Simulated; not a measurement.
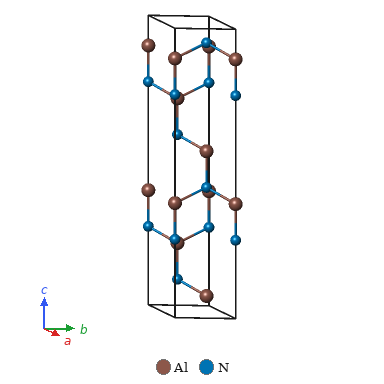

System: AlN, space group F-43m (No. 216). The picture shows the cell.

Structure:
```yaml
crystal:
  lattice:
    - [2.18399, -2.18399, 0.00000]
    - [2.18399, 0.00000, -2.18399]
    - [8.73597, 8.73597, 8.73597]
  atoms:
    - { symbol: Al, position: [0.66667, 0.66667, 0.06247] }
    - { symbol: Al, position: [0.00000, 0.00000, 0.89580] }
    - { symbol: Al, position: [0.33333, 0.33333, 0.22913] }
    - { symbol: Al, position: [0.66667, 0.66667, 0.56247] }
    - { symbol: Al, position: [0.00000, 0.00000, 0.39580] }
    - { symbol: Al, position: [0.33333, 0.33333, 0.72913] }
    - { symbol: N, position: [0.66667, 0.66667, 0.43747] }
    - { symbol: N, position: [0.00000, 0.00000, 0.27080] }
    - { symbol: N, position: [0.33333, 0.33333, 0.60413] }
    - { symbol: N, position: [0.66667, 0.66667, 0.93747] }
    - { symbol: N, position: [0.00000, 0.00000, 0.77080] }
    - { symbol: N, position: [0.33333, 0.33333, 0.10413] }
```

Computed with an electronic-structure code: rigid slide of a crystal across a plane by tilting cell vector c, one fault a cell, unrelaxed, by plane-wave density functional theory with PAW datasets, free energies less that of the undisturbed cell; scalar-relativistic. Level: PBE, no spin polarisation.

- wave cutoff: 420 eV
- k mesh: 8×8×2
- occupations: Gaussian
- smearing width: 0.05 eV
- k shift: (0, 0, 0) (mesh steps)
- start: as given
- height of the cut: 0 (fraction of cell vector c)
- slip vector: (1, 1) (multiples of cell vectors a and b)

What does the calculation give for the fault energy, shear traction and gap on the k mesh against slip? The slip takes the values 0.0000, 0.0833, 0.1667, 0.2500, 0.3333, 0.4167, 0.5000, 0.5833, 0.6667, 0.7500, 0.8333, 0.9167.

The highest fault energy among the points, a lower bound to the barrier to rigid slip along this vector, is 4220 mJ/m² at slip 0.333; no local minimum, hence no metastable fault, shows among the points. The shear traction goes from 0.00 GPa at slip 0.0000 to −13.95 GPa at 0.9167, not monotonically, with a high of 38.14 GPa at 0.1667 and a low of −24.01 GPa at 0.4167. The gap on the k mesh stays open and runs from 3.326 eV at slip 0.0000 to 3.159 eV at 0.9167, with its largest value, 3.361 eV, at 0.6667, with its least value, 2.499 eV, at 0.3333. The spacing at cut is 1.89 Å.

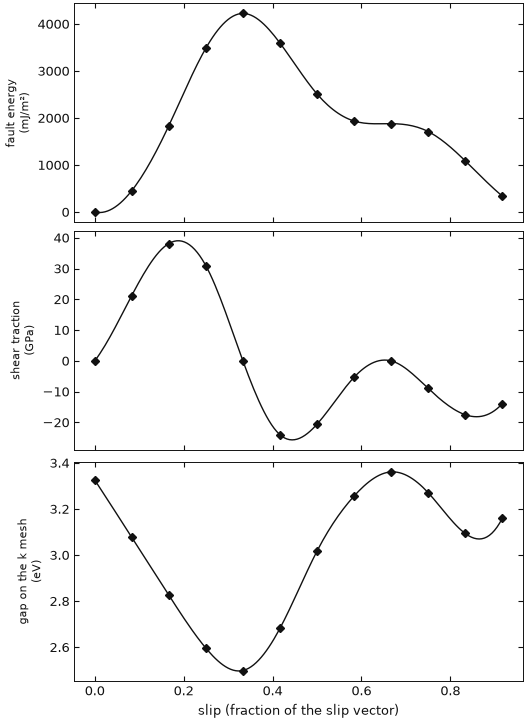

Limits of the calculation: reference crystal is not relaxed.

Timing: 12 of the runs behind this (PBE single point; inputs of 12 atoms) needed 2.5 to 9.2 s of wall time each (median 6.9 s), on 2 threads of Intel Xeon Platinum 8259CL (Skylake/Cascade Lake) or Intel Xeon Platinum 8488C (Sapphire Rapids). Launch command: `dft run input.yaml --threads 2 --pin off --max-ram 5120MiB --backend cpu --events-out ev --progress --plain --runs-dir out`. The hosts were shared, and the program was a development build.
